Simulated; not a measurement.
## Electronic structure of Si$_{53}$S (cell charge +2, with a compensating background) (cell with a defect) in real space

Input

```
crystal:
  lattice:
    - [-8.2045149714, 8.2045149714, 0.0]
    - [-8.2045149714, 0.0, 8.2045149714]
    - [0.0, 8.2045149714, 8.2045149714]
  atoms:
    - { symbol: S, position: [0.7484110815, 0.7480050158, 0.7514161815] }
    - { symbol: Si, position: [0.0851671806, 0.7484183238, 0.7486475847] }
    - { symbol: Si, position: [0.7484547554, 0.0851279736, 0.7486950892] }
    - { symbol: Si, position: [0.7484976347, 0.7485115451, 0.0852969112] }
    - { symbol: Si, position: [0.4171629761, 0.7484705677, 0.7486880792] }
    - { symbol: Si, position: [0.0833072608, 0.0833414345, 0.7495187187] }
    - { symbol: Si, position: [0.0833001997, 0.7492617341, 0.0836112768] }
    - { symbol: Si, position: [0.7485198226, 0.4170952469, 0.7487836727] }
    - { symbol: Si, position: [0.7491432034, 0.0833627658, 0.0836381226] }
    - { symbol: Si, position: [0.7484942644, 0.7485511124, 0.4174132162] }
    - { symbol: Si, position: [0.4171870235, 0.085228117, 0.7486742864] }
    - { symbol: Si, position: [0.417151708, 0.7485064975, 0.0853871107] }
    - { symbol: Si, position: [0.0851908591, 0.417152968, 0.7487257284] }
    - { symbol: Si, position: [0.0833207474, 0.083350795, 0.0836254838] }
    - { symbol: Si, position: [0.0851242045, 0.7484980155, 0.4174715693] }
    - { symbol: Si, position: [0.7485254679, 0.4170748802, 0.0854086273] }
    - { symbol: Si, position: [0.7484652647, 0.0851938849, 0.4174137288] }
    - { symbol: Si, position: [0.4166666454, 0.4166562062, 0.749577575] }
    - { symbol: Si, position: [0.4161464593, 0.083495245, 0.0837310455] }
    - { symbol: Si, position: [0.4166761915, 0.7493596945, 0.4168433002] }
    - { symbol: Si, position: [0.0834989858, 0.4161626509, 0.0837324262] }
    - { symbol: Si, position: [0.0835225734, 0.0835224116, 0.416370198] }
    - { symbol: Si, position: [0.7493720918, 0.4166967082, 0.4168740346] }
    - { symbol: Si, position: [0.4161531869, 0.4161933613, 0.0837130221] }
    - { symbol: Si, position: [0.4161375028, 0.0835037353, 0.416394359] }
    - { symbol: Si, position: [0.0834988368, 0.4161654891, 0.4163763895] }
    - { symbol: Si, position: [0.4166168852, 0.4166988532, 0.4168699262] }
    - { symbol: Si, position: [0.8358813996, 0.8369025792, 0.4891777499] }
    - { symbol: Si, position: [0.1670784123, 0.8339660599, 0.4993497485] }
    - { symbol: Si, position: [0.8339817202, 0.1670680442, 0.4993596832] }
    - { symbol: Si, position: [0.8360212959, 0.8363800891, 0.8361392789] }
    - { symbol: Si, position: [0.4991728639, 0.8339693894, 0.4993710428] }
    - { symbol: Si, position: [0.1665248494, 0.1665498487, 0.4999489212] }
    - { symbol: Si, position: [0.1656931834, 0.833887534, 0.8341430245] }
    - { symbol: Si, position: [0.8339586824, 0.4991950526, 0.4994329655] }
    - { symbol: Si, position: [0.8338695732, 0.1656531896, 0.8342113866] }
    - { symbol: Si, position: [0.8338708194, 0.8339598456, 0.1659448374] }
    - { symbol: Si, position: [0.4991464836, 0.1670632779, 0.4993585457] }
    - { symbol: Si, position: [0.4905323897, 0.8359929426, 0.8363368592] }
    - { symbol: Si, position: [0.1670023382, 0.4991796469, 0.4994127458] }
    - { symbol: Si, position: [0.165755741, 0.1657183808, 0.8341662676] }
    - { symbol: Si, position: [0.1657139726, 0.8339156044, 0.1660091169] }
    - { symbol: Si, position: [0.8357103818, 0.4894859502, 0.8380716945] }
    - { symbol: Si, position: [0.8339026528, 0.1656742536, 0.1659888581] }
    - { symbol: Si, position: [0.4998579674, 0.4998344615, 0.5000327722] }
    - { symbol: Si, position: [0.4991522857, 0.1670379871, 0.8341981773] }
    - { symbol: Si, position: [0.4991760815, 0.8339680025, 0.1672188151] }
    - { symbol: Si, position: [0.1670709984, 0.4991175063, 0.8341762148] }
    - { symbol: Si, position: [0.1665360133, 0.1665510671, 0.1667613886] }
    - { symbol: Si, position: [0.833963866, 0.4991541991, 0.1672395042] }
    - { symbol: Si, position: [0.4992021306, 0.4991513746, 0.8341788807] }
    - { symbol: Si, position: [0.4996235136, 0.1665774313, 0.1667819944] }
    - { symbol: Si, position: [0.1665361383, 0.4997098264, 0.1667605048] }
    - { symbol: Si, position: [0.499191143, 0.4991683498, 0.1672270064] }
  host:
    lattice:
      - [0.0, 2.7348383238, 2.7348383238]
      - [2.7348383238, 0.0, 2.7348383238]
      - [2.7348383238, 2.7348383238, 0.0]
    atoms:
      - { symbol: Si, position: [0.75, 0.75, 0.75] }
      - { symbol: Si, position: [0.5, 0.5, 0.5] }
total_charge: 2
basis:
  ecutwfc: 420
  xc_grid: 2
kpoints:
  mp_grid: { grid: [2, 2, 2], shift: [0.0, 0.0, 0.0] }
hamiltonian:
  xc: pbe
scf:
  occupations: { method: gaussian, width: 0.01 }
output:
  forces: true
  stress: false
  eigenvalues: true
  charged_corrections:
    defect_position: [0.75, 0.75, 0.75]
    epsilon: [[12.9813, 0.0, 0.0], [0.0, 12.9813, 0.0], [0.0, 0.0, 12.9813]]
  write_density: true
  write_potential: true
  elf: true
  volumetric_format: npy
relax:
  adjacent_minimum: "off"
  f_tol: 0.025
  max_steps: 60
```

Run with:

```sh
dft run input.yaml --threads 8 --pin off --max-ram 22528MiB --backend cpu --events-out ev --progress --plain --runs-dir out
```

The fields are those of the relaxed geometry.

Theory: DFT PBE, scalar-relativistic, plane waves, PAW.

Core electrons are frozen (PAW), and the valence fields are smoothed inside the atomic spheres.

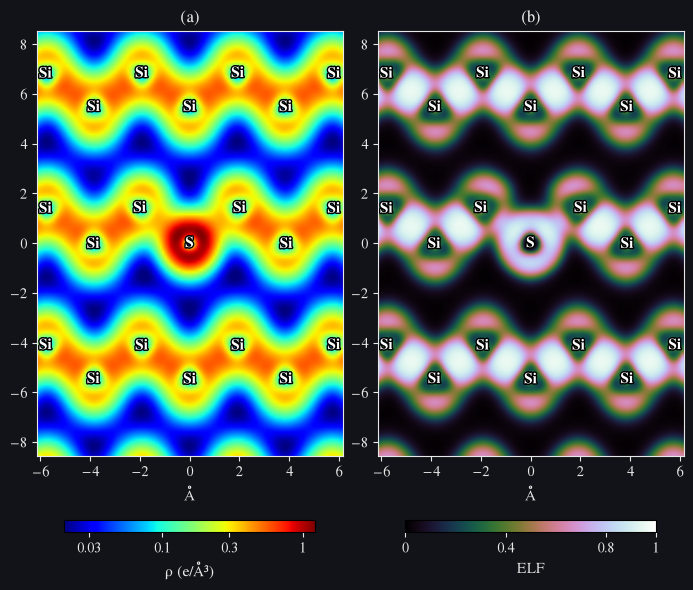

Figure 1. (a) valence charge density (pseudo); (b) ELF on the (011̄) plane of the calculation cell.

Q: Read the bonding off the picture.

A:
- The plane passes through S and Si nuclei.
- Si–Si (2.37 Å): ρ at the midpoint is about 0.56 e/Å³; the ELF peaks at about 0.95 between the atoms, as expected for a shared electron pair.
- Si–S (2.46 Å): ρ is about 0.47 e/Å³ halfway; the ELF peaks at about 0.90 between the atoms: localised, covalent bonding.
- Between the atoms the lowest density in this plane is 0.02 e/Å³.

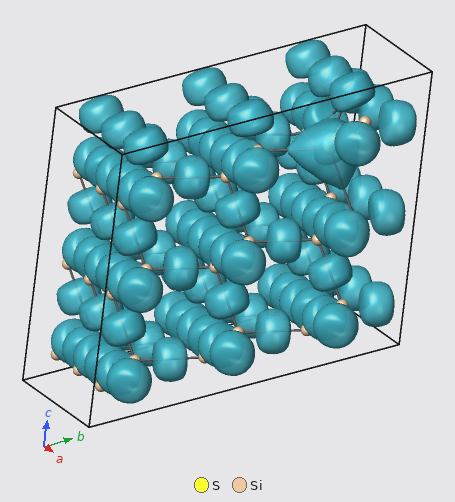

Figure 2. Isosurface of the ELF at 0.75 (cyan), seen slightly off an axis. Core shells and regions of very low density are left out. Sticks mark near contacts.

Q: What do the ELF domains correspond to?

A: The surface consists of 104 regions between bonded Si–Si atoms (shared pairs) and one region on S in which the atom's valence shell and bonds are merged, counted in one cell of 54 atoms. Any copies at cell faces, edges or corners count once. Profiles from the grid: Si–Si (2.36 Å): the ELF peaks at about 0.95 between the atoms; a shared electron pair.

Timing: the PBE relaxation behind this (54 atoms in its input) took 6.8 min (wall time) on 8 threads of Intel Xeon at 2.5 GHz (Skylake/Cascade Lake), with a peak memory of 7.4 GiB. The machine was shared, so the time is rough. The program was a development build.
